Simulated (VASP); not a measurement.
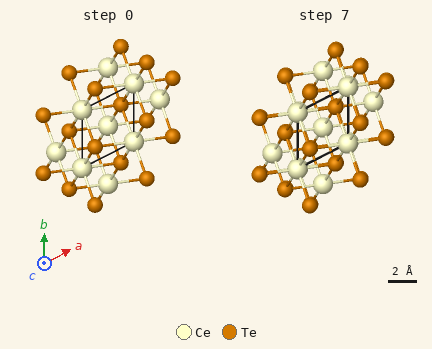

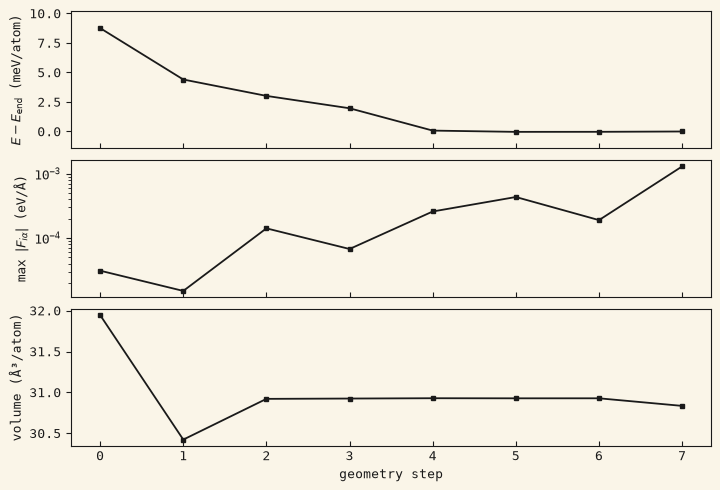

First and last geometry of a relaxation of solid CeTe (set up in Fm-3m), with the history of the run. A ball-and-stick model of the reduced cell, seen along the c axis. Lengths and directions refer to the drawn axes.

The run lets cell and atoms move.

Method: Kohn-Sham DFT of a periodic cell, LDA, DFT+U, VASP PAW LDA potentials, gw, light in VASP.

Input file:
```
PREC = Accurate
ENCUT = 630
EDIFF = 1E-6
ISMEAR = -5
SIGMA = 0.05
LREAL = F
LASPH = T
NELM = 100
ALGO = Normal
ISIF = 3
LWAVE = F
LCHARG = F
ISPIN = 2
MAGMOM = 1 -0.5 0 0
LORBIT = 11
LMAXMIX = 6
LDAU = T
LDAUTYPE = 2
LDAUL = 3 -1
LDAUU = 4 0
LDAUJ = 0 0
LDAUPRINT = 1
IBRION = 2
NSW = 40
EDIFFG = -0.01
```

Launched with:
```bash
cat potpaw_LDA.64/Ce_GW/POTCAR potpaw_LDA.64/Te_GW/POTCAR > POTCAR
mpirun -np 1 vasp_std > vasp.out
```

> Read the history and describe the run.

The run was cut off at its time limit before it had confirmed the relaxation, so the last structure need not be the relaxed one. No atom moves by more than 0.005 Å relative to the cell. The volume changes by −3.5 %, with a = b 4.487 → 4.369 Å (−2.6 %), c 7.772 → 7.875 Å (+1.3 %), α 73.2° → 73.9°, β 73.2° → 73.9°. Near-neighbour distances that change, for instance: Ce–Te 3.173 → 3.137 Å. The space group (tolerance 0.01 Å) goes from Fm-3m (No. 225) to R-3m (No. 166). The energy falls by 8.8 meV per atom in 7 geometry steps. Pressure: −1.68 GPa at the start and 0.16 GPa at the end.

Time and hardware: the LDA+U cell relaxation behind this (4 atoms in its input) was stopped at its time limit after 55 min of wall time on one MPI rank of Intel Xeon 6975P-C (Granite Rapids). The host was shared with other jobs, which can slow a run.
